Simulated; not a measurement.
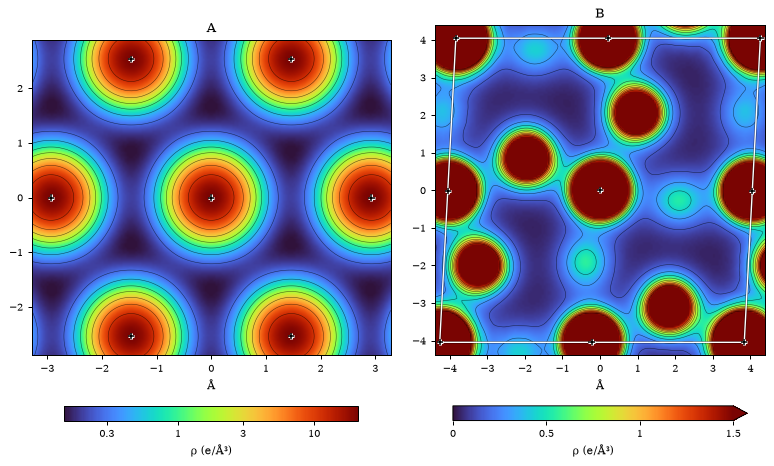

The valence charge density (pseudo) of 2 systems, each on a plane through atoms (crosses mark nuclei in the plane).

All numbers below come from an electronic-structure code, DFT PBE, scalar-relativistic, plane waves, PAW.

System 1: In₁₅BiO₂₄ (cell charge +1, with a compensating background) (cell with a defect), the (100) plane of the calculation cell. Spin-polarised.

```
Bi In O
1.0
    -5.57524   -3.21886    4.91903
     5.57524   -3.21886    4.91903
     0.00000    6.43773    4.91903
Bi In O
1 15 24
Cartesian
  0.0018 0.0018 9.4712
  0.0069 3.2005 4.5513
  2.7694 -1.6022 4.5514
  -2.7709 -1.5932 4.5516
  0.0019 0.0019 12.7244
  0.0219 3.2571 7.7014
  2.8110 -1.6433 7.7015
  -2.8276 -1.6086 7.7016
  0.0018 0.0016 5.2713
  -0.0075 -3.2819 10.1969
  -2.8373 1.6517 10.1969
  2.8502 1.6355 10.1966
  0.0016 0.0016 2.1197
  -0.0042 -3.2286 7.0074
  -2.7927 1.6222 7.0073
  2.8024 1.6117 7.0071
  -1.9579 -0.1676 6.1610
  3.6090 -0.1794 6.1412
  0.8034 4.6598 6.1309
  0.8656 1.4110 11.0776
  0.8350 1.7835 6.1608
  0.7903 -1.4508 11.0777
  -1.9587 -3.0316 6.1414
  3.6349 -3.0215 6.1308
  1.1281 -1.6108 6.1611
  -4.4332 -1.6331 6.1311
  -1.6504 0.0453 11.0776
  -1.6450 3.2163 6.1411
  2.0419 0.1630 8.6149
  -3.6017 0.1926 8.6050
  -0.8359 -4.6454 8.5958
  -0.8212 -1.4219 3.6844
  -1.1578 1.6879 8.6149
  4.4454 1.5998 8.5957
  1.6461 0.0008 3.6844
  1.6382 -3.2143 8.6051
  -0.8788 -1.8456 8.6152
  -0.8197 1.4261 3.6843
  1.9688 3.0270 8.6049
  -3.6038 3.0510 8.5959
```

System 2: Ag, the (111) plane of the conventional cell. Space group Fm-3m; computed without spin polarisation.

```
Ag
1.0
     4.14718    0.00000    0.00000
     0.00000    4.14718    0.00000
     0.00000    0.00000    4.14718
Ag
4
Direct
  0.00000 0.00000 0.00000
  0.50000 0.50000 0.00000
  0.50000 0.00000 0.50000
  0.00000 0.50000 0.50000
```

Which map belongs to which system?

Panel A is system 2, Ag: the plane holds Ag. Ag–Ag (2.93 Å): ρ at the midpoint is about 0.2 e/Å³. Panel B is system 1, In₁₅BiO₂₄: the plane holds Bi and In.

Wall time of the runs: PBE cell relaxation, 13 s on one thread of Intel Xeon Platinum 8375C (Ice Lake); PBE relaxation (40 atoms), 2.4 min on 4 threads of Intel Xeon Platinum 8488C (Sapphire Rapids). Launch command of the longer: `dft run input.yaml --threads 4 --pin off --max-ram 10240MiB --backend cpu --events-out ev --progress --plain --runs-dir out`. This isn't a like-for-like benchmark. The hosts were shared, and the program was a development build.
